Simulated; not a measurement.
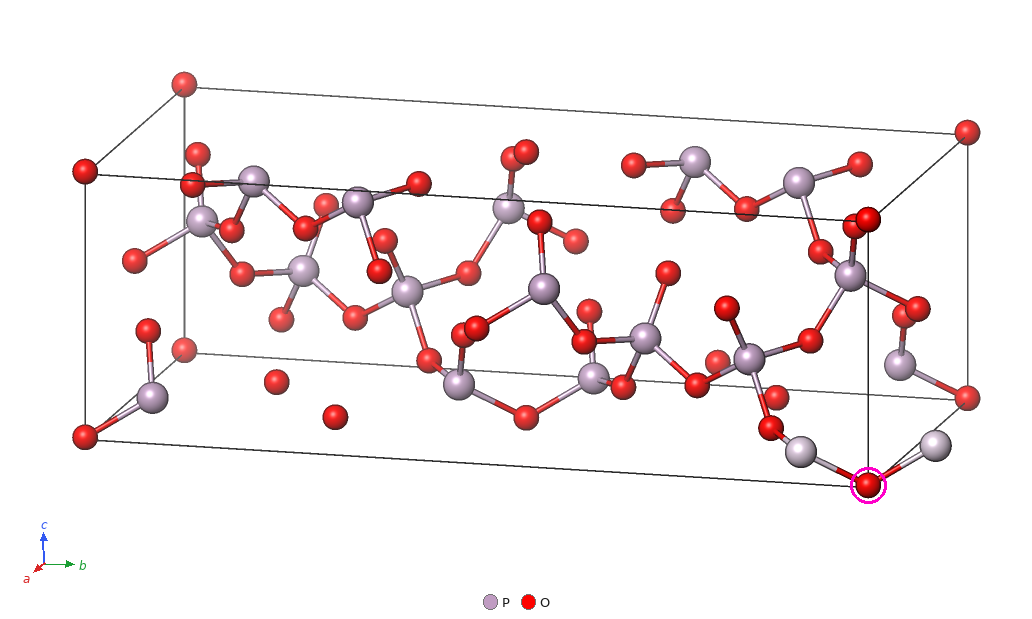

A ball-and-stick rendering, viewed slightly off an axis. One drawn cell (a repeat of the simulation cell) is framed, with atoms on its boundary repeated. The neighbours of the ringed atom that lie outside the box are added in fainter colours.

Cell parameters: a = 8.144 Å, b = 16.612 Å, c = 5.602 Å, α = 90.15°, β = 90.00°, γ = 89.98°.

The composition is P₂O₅.

What lies around P?

Answer. Four O in a distorted tetrahedral arrangement at about 1.5 to 1.6 Å.

Which atom does the ring mark, and what are its neighbours?

Answer. It is an oxygen atom, bonded to two P in a bent arrangement at about 1.6 Å.

How far does the bonding extend?

Answer. The bonds build a three-dimensional framework.

Origin of the cell: a structure listed in the Materials Project. The geometry comes from a coarse first relaxation with DFT PBE, scalar-relativistic, plane waves, PAW.

Run time: the PBE cell relaxation behind this (14 atoms in its input) took 2.6 min of wall time on one thread of Intel Xeon at 2.6 GHz (Ice Lake), with a peak memory of 0.62 GiB. The host was shared, and the program was a development build.
